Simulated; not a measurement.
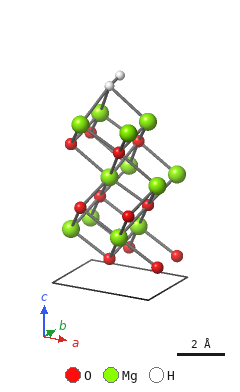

This is the input geometry for a constrained relaxation of a slab of composition Mg6HO6 (cut from the Fm-3m phase). Style: ball-and-stick. Shown: the cell of the calculation, outlined in the plane, without the vacuum (origin shifted), slightly off an axis.

Case: 1 H2 a cell, tilted, over a hollow Mg-Mg-Mg site. The slab is the (1 1 1) face of MgO with H2 on it. 12 atoms are held fixed.

The calculation used an electronic-structure code, DFT PBE+D3(BJ), scalar-relativistic, plane waves, PAW.

The input:
```yaml
crystal:
  lattice:
    - [5.9506164706, 0.0, 0.0]
    - [-2.9753082353, 5.1533850317, 0.0]
    - [0.0, 0.0, 24.4485225033]
  atoms:
    - { symbol: O, position: [0.1666666667, 0.3333333333, 0.3272181376] }
    - { symbol: O, position: [0.1666666667, 0.8333333333, 0.3272181376] }
    - { symbol: O, position: [0.6666666667, 0.3333333333, 0.3272181376] }
    - { symbol: O, position: [0.6666666667, 0.8333333333, 0.3272181376] }
    - { symbol: Mg, position: [0.3333333333, 0.1666666667, 0.3769006695] }
    - { symbol: Mg, position: [0.3333333333, 0.6666666667, 0.3769006695] }
    - { symbol: Mg, position: [0.8333333333, 0.1666666667, 0.3769006695] }
    - { symbol: Mg, position: [0.8333333333, 0.6666666667, 0.3769006695] }
    - { symbol: O, position: [0.5, 0.5, 0.4265832015] }
    - { symbol: O, position: [0.5, 0.0, 0.4265832015] }
    - { symbol: O, position: [0.0, 0.5, 0.4265832015] }
    - { symbol: O, position: [0.0, 0.0, 0.4265832015] }
    - { symbol: Mg, position: [0.6666666667, 0.3333333333, 0.4723808001] }
    - { symbol: Mg, position: [0.6666666667, 0.8333333333, 0.4723808001] }
    - { symbol: Mg, position: [0.1666666667, 0.3333333333, 0.4723808001] }
    - { symbol: Mg, position: [0.1666666667, 0.8333333333, 0.4723808001] }
    - { symbol: O, position: [0.8333333333, 0.6666666667, 0.527988944] }
    - { symbol: O, position: [0.8333333333, 0.1666666667, 0.527988944] }
    - { symbol: O, position: [0.3333333333, 0.6666666667, 0.527988944] }
    - { symbol: O, position: [0.3333333333, 0.1666666667, 0.527988944] }
    - { symbol: Mg, position: [0.0, 0.5, 0.5744077028] }
    - { symbol: Mg, position: [0.0, 0.0, 0.5744077028] }
    - { symbol: Mg, position: [0.5, 0.5, 0.5744077028] }
    - { symbol: Mg, position: [0.5, 0.0, 0.5744077028] }
    - { symbol: H, position: [0.2247833408, 0.9592151008, 0.6498805662] }
    - { symbol: H, position: [0.1666666667, 0.8333333333, 0.6345340356] }
basis:
  ecutwfc: 420
kpoints:
  mp_grid: { grid: [3, 3, 1] }
hamiltonian:
  xc: pbe
  dispersion: d3bj
scf:
  occupations: { method: gaussian, width: 0.05 }
output:
  forces: true
  eigenvalues: true
  write_density: true
  write_potential: true
  elf: true
  volumetric_format: npy
relax:
  adjacent_minimum: "off"
  f_tol: 0.04
  max_steps: 100
  constraints: [{ sites: [0, 1, 2, 3, 4, 5, 6, 7, 8, 9, 10, 11] }]
efield:
  axis: 3
  dipole_correction: true
  ramp_width: 0.04
```

Run as
```bash
dft run input.yaml --threads 4 --pin off --max-ram 10240MiB --backend cpu --events-out ev --progress --plain --runs-dir out
```

> Where does the constrained relaxation end?

H25 moves most: 2.37 Å at 8° to the normal (+c side). By element the largest moves are H 2.37 Å, Mg 0.01 Å. O stays in place. The cell doesn't change. Near-neighbour distances that change, for instance: Mg21–H26 2.261 → 4.279 Å, Mg24–H26 2.261 → 3.782 Å, Mg22–H26 2.261 → 3.769 Å. The energy falls by 0.671 eV per cell of the calculation in 20 accepted moves (24 points after the start). Largest force component left free by the constraints: 1.4 eV/Å at the start, 0.0098 eV/Å at the end. The line search rejected the trial step at point 16 of the run, counted from 0. 3 steps only repeated the SCF at the same geometry. The forces were under the threshold at step 14 (counted from 0), but the run went on from there.

History of the run:

| step | E − E(0), meV/atom | largest force component, eV/Å | note |
| --- | --- | --- | --- |
| 0 | 0.00 | 1.4046 |  |
| 1 | -10.50 | 0.4452 |  |
| 2 | -12.03 | 0.8208 |  |
| 3 | -13.22 | 0.4407 |  |
| 4 | -14.95 | 0.2318 |  |
| 5 | -16.19 | 0.0716 |  |
| 6 | -17.28 | 0.0939 |  |
| 7 | -18.29 | 0.0714 |  |
| 8 | -19.96 | 0.2229 |  |
| 9 | -22.61 | 0.1066 |  |
| 10 | -24.00 | 0.0862 |  |
| 11 | -24.79 | 0.0469 |  |
| 12 | -25.19 | 0.0498 |  |
| 13 | -25.33 | 0.2952 |  |
| 14 | -25.59 | 0.0329 |  |
| 15 | -25.60 | 0.0340 | same geometry, SCF repeated |
| 16 | -23.34 | 1.5394 | rejected |
| 17 | -25.63 | 0.0257 |  |
| 18 | -25.65 | 0.1636 |  |
| 19 | -25.70 | 0.1179 |  |
| 20 | -25.73 | 0.0361 |  |
| 21 | -25.73 | 0.0360 | same geometry, SCF repeated |
| 22 | -25.74 | 0.2103 |  |
| 23 | -25.80 | 0.0095 |  |
| 24 | -25.80 | 0.0098 | same geometry, SCF repeated |

After the run, drawn alike:

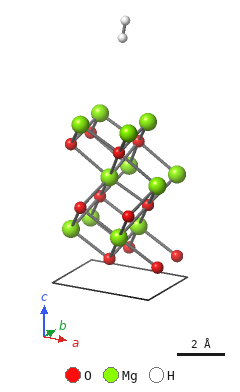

Limits of the set-up: the periodic images lie only 6.0 Å apart, so the values are limited by the cell's size.

Time and hardware: the PBE+D3(BJ) relaxation behind this (26 atoms in its input) took 8.6 min of wall time on 4 threads of Arm Neoverse V1, with a peak memory of 2 GiB. The host was shared, so the time is rough. The program was a development build.
